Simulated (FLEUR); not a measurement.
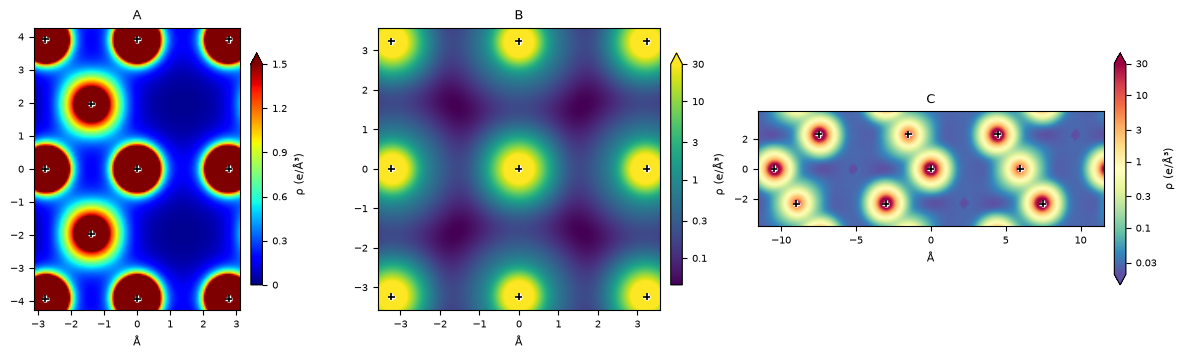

The electron density of 3 systems, each on a plane through atoms (crosses mark nuclei in the plane).

The calculation used Kohn-Sham DFT of a periodic cell, PBE, all-electron in FLEUR MaX-R8.1 (later development tree).

System 1: Ba₂N, the (110) plane of the conventional cell. Space group R-3m.

System 2: TePb, the (001) plane of the conventional cell. Space group Fm-3m.

```
CELL_PARAMETERS angstrom
6.46200 0.00000 0.00000
0.00000 6.46200 0.00000
0.00000 0.00000 6.46200
ATOMIC_POSITIONS crystal
Pb 0.00000 0.00000 0.00000
Pb 0.50000 0.50000 0.00000
Pb 0.50000 0.00000 0.50000
Pb 0.00000 0.50000 0.50000
Te 0.50000 0.00000 0.00000
Te 0.00000 0.50000 0.00000
Te 0.00000 0.00000 0.50000
Te 0.50000 0.50000 0.50000
```

System 3: Cu₂S, the (101) plane of the conventional cell. Space group Fm-3m; a cell that goes back to a database of computed crystals (as listed there, or changed since), not necessarily the ambient phase.

> Which map belongs to which system?

Panel A is system 3, Cu₂S: the plane holds Cu and S. Cu–S (2.40 Å): ρ at the midpoint is about 0.42 e/Å³. Panel B is system 2, TePb: the plane holds Pb and Te. Te–Pb (3.23 Å): the density is about 0.2 e/Å³ at the midpoint. Panel C is system 1, Ba₂N: the plane holds Ba and N. Ba–N (2.77 Å): ρ at the midpoint is about 0.25 e/Å³.

Wall time of the runs: PBE band structure (2 atoms), 1.8 min; PBE single point (2 runs, 3 atoms), 2.3 to 11 min each. They ran on one thread of Arm Neoverse V1. Launch command of the longest: `inpgen -f crystal.txt -profile fastHighL; fleur_MPI`. The times give a sense of scale, and aren't a controlled comparison. The hosts were shared with other jobs, which can slow a run.
